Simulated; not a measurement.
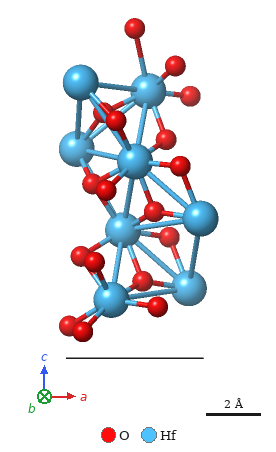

Starting structure of a slab of composition Hf$_{8}$O$_{17}$ (cut from the P2_1/c phase). A ball-and-stick model of the cell of the calculation, outlined in the plane, without the vacuum (origin shifted), seen along the b axis.

Case: 1 O a cell, anchor, over a hollow O-Hf-Hf site. The slab is the (0 0 1) face of HfO2 with O on it. 12 atoms are held fixed.

Method: DFT PBE+D3(BJ), scalar-relativistic, plane waves, PAW.

The input:
```yaml
crystal:
  lattice:
    - [5.126095951, 0.0, 0.0]
    - [0.0, 5.2021810339, 0.0]
    - [0.0, 0.0, 27.7472087125]
  atoms:
    - { symbol: O, position: [0.6347922139, 0.2419181659, 0.2883172892] }
    - { symbol: O, position: [0.5361300045, 0.7580818341, 0.2961752936] }
    - { symbol: O, position: [0.1832406025, 0.3358219387, 0.322068142] }
    - { symbol: Hf, position: [0.8445046138, 0.5424419743, 0.3315124605] }
    - { symbol: Hf, position: [0.4118787139, 0.0424419743, 0.3472748593] }
    - { symbol: O, position: [0.0731427251, 0.8358219387, 0.3567191777] }
    - { symbol: O, position: [0.7202533231, 0.2580818341, 0.3826120262] }
    - { symbol: O, position: [0.6215911137, 0.7419181659, 0.3904700305] }
    - { symbol: O, position: [0.2687017117, 0.1641780613, 0.4163628789] }
    - { symbol: Hf, position: [0.929965723, 0.9575580257, 0.4258071973] }
    - { symbol: Hf, position: [0.4973398231, 0.4575580257, 0.4415695962] }
    - { symbol: O, position: [0.1586038343, 0.6641780613, 0.4510139147] }
    - { symbol: O, position: [0.8059420475, 0.2460642658, 0.4796778172] }
    - { symbol: O, position: [0.7067388764, 0.7615638145, 0.4885251036] }
    - { symbol: O, position: [0.3491442613, 0.3320972083, 0.5124346173] }
    - { symbol: Hf, position: [0.0175366314, 0.5413107222, 0.5188912978] }
    - { symbol: Hf, position: [0.5904576601, 0.0520258638, 0.5359348439] }
    - { symbol: O, position: [0.2455560568, 0.8350206696, 0.5484930426] }
    - { symbol: O, position: [0.8783699597, 0.2748948508, 0.5740721046] }
    - { symbol: O, position: [0.7865196321, 0.7638673486, 0.5848979691] }
    - { symbol: O, position: [0.4223968141, 0.1807706014, 0.6072264576] }
    - { symbol: Hf, position: [0.1146506409, 0.9534605005, 0.6142279127] }
    - { symbol: Hf, position: [0.6193644076, 0.485390975, 0.6257147404] }
    - { symbol: O, position: [0.3129574154, 0.6861994464, 0.6481802624] }
    - { symbol: O, position: [0.015657488, 0.7083503073, 0.6989961846], spin: 2.0 }
basis:
  ecutwfc: 420
kpoints:
  mp_grid: { grid: [3, 3, 1] }
hamiltonian:
  xc: pbe
  dispersion: d3bj
scf:
  occupations: { method: gaussian, width: 0.05 }
output:
  forces: true
  eigenvalues: true
  populations: true
  write_density: true
  write_potential: true
  elf: true
  volumetric_format: npy
magnetization:
  spin_polarized: true
relax:
  adjacent_minimum: "off"
  f_tol: 0.04
  max_steps: 100
  constraints: [{ sites: [0, 1, 2, 3, 4, 5, 6, 7, 8, 9, 10, 11] }]
efield:
  axis: 3
  dipole_correction: true
  ramp_width: 0.04
```

Launched with:
```bash
dft run input.yaml --threads 8 --pin off --max-ram 20480MiB --backend cpu --events-out ev --progress --plain --runs-dir out
```

Q: What does the optimiser find from here?

A: The atom that moves furthest is O25 (1.29 Å at 40° to the normal (−c side)). Largest moves by element: O 1.29 Å, Hf 0.24 Å. The cell stays as it was. Near-neighbour distances that change, for instance: Hf23–O25 3.099 → 1.985 Å, Hf22–O25 2.723 → 2.063 Å, Hf22–Hf23 3.802 → 4.144 Å, Hf22–Hf23 (another image) 3.532 → 3.199 Å. New near contacts form: Hf23–O25 (3.10 → 1.98 Å). Among the angles between lasting bonds that change: Hf22–O20–Hf23 117.0° → 97.1°, Hf16–O20–Hf17 94.5° → 107.7°, Hf22–O24–Hf23 129.1° → 140.4°. Over 10 accepted moves (11 points after the start) the energy falls by 5.157 eV per cell of the calculation. Largest force component left free by the constraints: 2 eV/Å at the start, 0.019 eV/Å at the end. 1 step only repeated the SCF at the same geometry.

The end point in the same view:

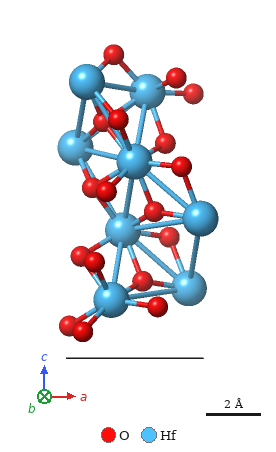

Limits of the set-up: the periodic images lie only 5.1 Å apart, so the values are limited by the cell's size.

Time and hardware: the PBE+D3(BJ) relaxation behind this (25 atoms in its input) took 7.7 min (wall time) on 8 threads of Intel Xeon Platinum 8259CL (Skylake/Cascade Lake), with a peak memory of 5.2 GiB. The host was shared with other jobs. The program was a development build.
